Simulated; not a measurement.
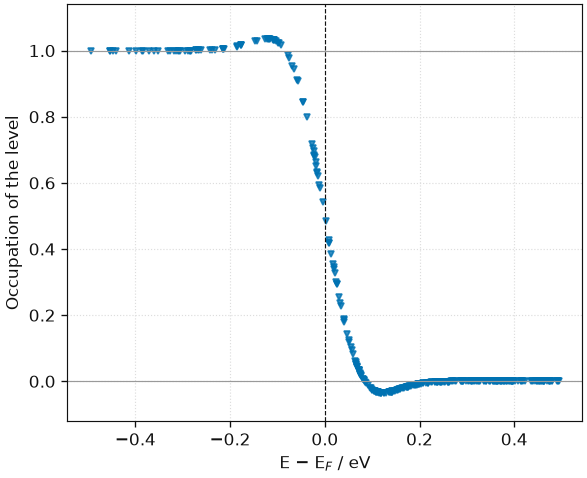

Occupations of the one-electron levels of the k mesh against their energy, from a run on FeBO$_{3}$, space group R-3c, 10 atoms in the cell, with the program.

Question: Which smearing scheme was used (Fermi-Dirac, Gaussian, Methfessel-Paxton or cold), and about what width?

Answer: Methfessel-Paxton smearing with a width of 0.1 eV. The occupations overshoot on both sides, up to 1.035 below the Fermi level and down to −0.035 above it; for the first-order scheme these extremes (±0.035) lie 1.22 widths, here 0.12 eV, from the Fermi level.

The run behind this (10 atoms in its input) took 88 s (wall time) on one thread of Arm Neoverse V2. The host was shared, so the time is rough. The program was a development build.
